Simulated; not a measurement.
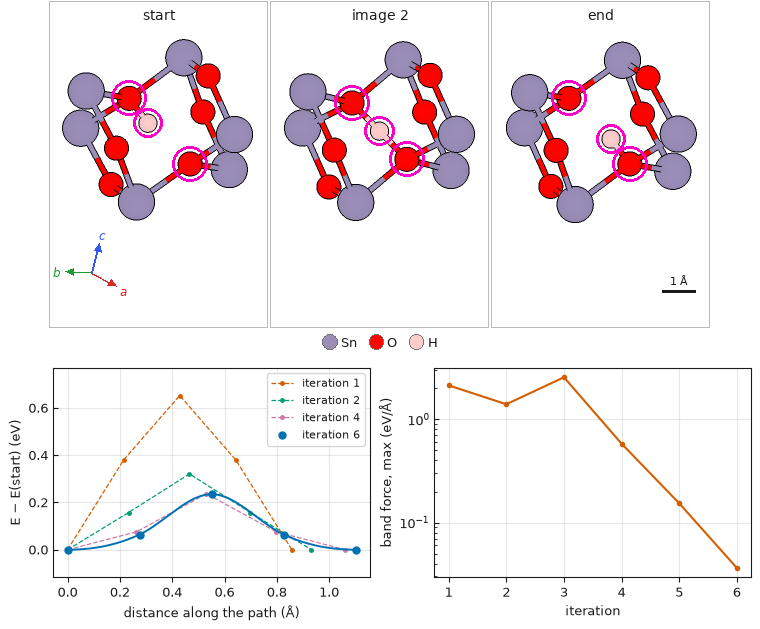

A nudged-elastic-band calculation for a defect cell of composition Sn4HO8 (cell charge +1) (13 atoms in the cell). Images are numbered from 0 (start) to 4 (end). The plot follows the band through its iterations. The picture is a ball-and-stick view of the atoms within 3.4 Å of the middle of the path, seen from a free direction. The atoms that move most are ringed. Bonds to atoms that aren't drawn are left out.

Method: DFT PBE, scalar-relativistic, plane waves, PAW. Run with plane-wave cutoff 420 eV; k-point mesh 3 × 3 × 3; Gaussian smearing 0.02 eV; 3 movable images; climbing image.

**How did the profile develop, and is the result final?**

The run is converged, with reservations. The band converged in 6 iterations. The largest component of the band force went from 2.1 to 0.036 eV/Å. The climbing image converged on the top of the path. Its curvatures weren't checked. The first iteration put the highest image at 0.653 eV. The two ends have the same energy, and the highest point, image 2, lies 0.235 eV above the start.

Limits of the set-up: the periodic images lie only 5.8 Å apart, so the values are limited by the cell's size; the cell is charged, on a uniform background, and energies carry no finite-size correction.

A run of the PBE path search behind this (13 atoms in its input) took 43 s of wall time on 4 threads of Intel Xeon 6975P-C (Granite Rapids), with a peak memory of 0.99 GiB. Launch command: `dft run input.yaml --threads 4 --pin off --max-ram 8192MiB --backend cpu --events-out ev --progress --plain --runs-dir out`. The host was shared, so the time is rough. The program was a development build.
